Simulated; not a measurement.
Here is a crystal structure:

```cif
data_structure
_symmetry_space_group_name_H-M 'P m -3 m'
_symmetry_Int_Tables_number 221
_cell_length_a 2.9880
_cell_length_b 2.9880
_cell_length_c 2.9880
_cell_angle_alpha 90.000
_cell_angle_beta 90.000
_cell_angle_gamma 90.000
_cell_volume 26.68
loop_
_atom_site_label
_atom_site_type_symbol
_atom_site_symmetry_multiplicity
_atom_site_Wyckoff_symbol
_atom_site_fract_x
_atom_site_fract_y
_atom_site_fract_z
_atom_site_occupancy
Cu1 Cu 1 a 0.00000 0.00000 0.00000 1
Pd1 Pd 1 b 0.50000 0.50000 0.50000 1
```

**Interpret the file: composition, symmetry and coordination.**

The solid is CuPd. Its lattice is primitive cubic, its space group Pm-3m (No. 221). The arrangement is known as caesium chloride (CsCl, B2) type. In the cell are 1 Cu, 1 Pd, which makes 1 formula unit. Around each Cu lie eight Pd in a cubic arrangement at 2.59 Å. Pd is linked to eight Cu in a cubic arrangement at 2.59 Å. Not all metal-metal contacts are counted. The bonds build a three-dimensional framework.

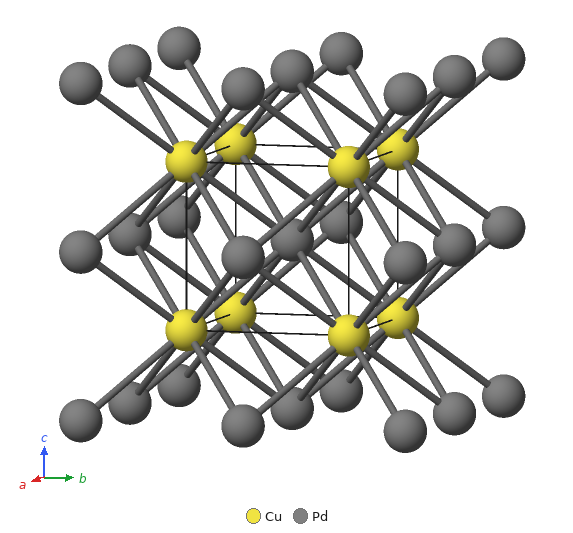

The crystal in a ball-and-stick representation, seen slightly off an axis. The lines enclose the conventional unit cell; boundary atoms appear with their images. Every bond is drawn to its end, so some atoms lie outside the box.

The model was built from a structure as deposited in the Crystallography Open Database. Earlier steps of the study may have refined or changed the cell and positions. The program was used for an electronic-structure calculation on it.

At this level of theory the cell isn't at rest (compressed, at 5 GPa), so its distances can differ from those at equilibrium, the more so the softer the solid.

Timing: the PBE+U single point behind this (2 atoms in its input) took 4.2 s of wall time on one thread (processor not recorded). Command: `dft run input.yaml --threads 1 --pin off --max-ram 1331MiB --backend cpu --events-out ev --progress --plain --runs-dir out`. The program was a development build.
